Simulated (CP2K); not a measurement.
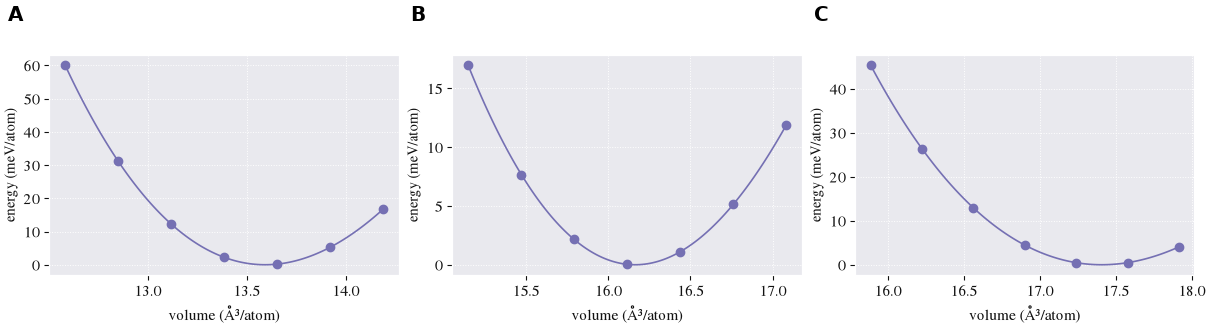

Each panel shows the energy against volume for one of these solids: Al, Im-3m (No. 229); AlRu, Pm-3m (No. 221); SrO, Fm-3m (No. 225).

Calculation (CP2K 2026.2): DFT in Gaussian orbitals with a plane-wave density, no spin polarisation; energies at scaled volumes of the given cell, shape and fractions fixed, counted from the fit's minimum, third-order Birch-Murnaghan fit. Level: r2SCAN.

Match the panels to the solids.

Answer. A is AlRu (energy from 0.18 meV/atom to 60.03 meV/atom, V0 13.59 Å³/atom, B0 222 GPa); B is Al (energy from 0.06 meV/atom to 16.95 meV/atom, V0 16.16 Å³/atom, B0 78.4 GPa); C is SrO (energy from 0.47 meV/atom to 45.30 meV/atom, V0 17.41 Å³/atom, B0 92.3 GPa).

Timing: 3 timed runs behind this (r2SCAN equation of state) took 4.2 to 16 min of wall time each, on one thread of Intel Xeon 6975P-C (Granite Rapids) or Intel Xeon Platinum 8488C (Sapphire Rapids). Shared hosts.
